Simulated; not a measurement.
System: CsPbBr3.

Space group Pm-3m. Spin-orbit coupling, left out here, splits and shifts the levels of such heavy elements, by tenths of an eV up to several eV.

```
Cs Pb Br
1.0
     5.87000    0.00000    0.00000
     0.00000    5.87000    0.00000
     0.00000    0.00000    5.87000
Cs Pb Br
1 1 3
Direct
  0.00000 0.00000 0.00000
  0.50000 0.50000 0.50000
  0.00000 0.50000 0.50000
  0.50000 0.00000 0.50000
  0.50000 0.50000 0.00000
```

Method: DFT PBE, scalar-relativistic, plane waves, PAW.

Question: What makes up the frontier states of this crystal?

Answer: It is gapped, with a Kohn–Sham gap of 1.5 eV on the k-point mesh.
- The top of the valence band: Br 4p (70 %) and Pb 6s (25 %) by Löwdin projection on a minimal orbital set; in space Br about 75 %, Pb about 25 % and Cs little.
- The bottom of the conduction band: Pb 6p (85 %) and Br 4s (10 %) by Löwdin projection on a minimal orbital set; in space Br about 55 %, Pb about 45 % and Cs little. The two measures disagree here: the projection uses a minimal set of atomic orbitals, while the spatial cells share out diffuse density by volume.

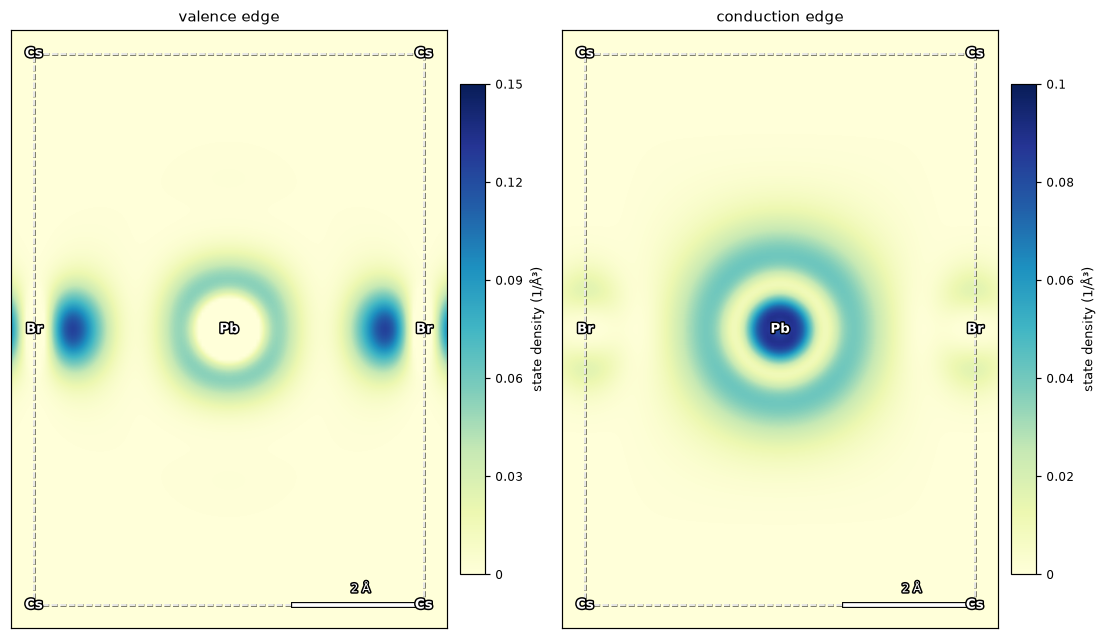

Computed densities of these states (windows −0.6 to 0.0 eV and +1.5 to +2.1 eV about the valence-band maximum) on the (101) plane of the conventional cell.

Core electrons are frozen (PAW), so the fields are smoothed inside the atomic spheres.

Cost: of two timed runs behind this (inputs of 5 atoms), the shorter needed 5.1 s of wall time and the longer 24 s, on 2 threads of Arm Neoverse N1. Launch command: `dft run input.yaml --threads 2 --pin off --max-ram 4096MiB --backend cpu --events-out ev --progress --plain --runs-dir out`. The hosts were shared with other jobs. The program was a development build.
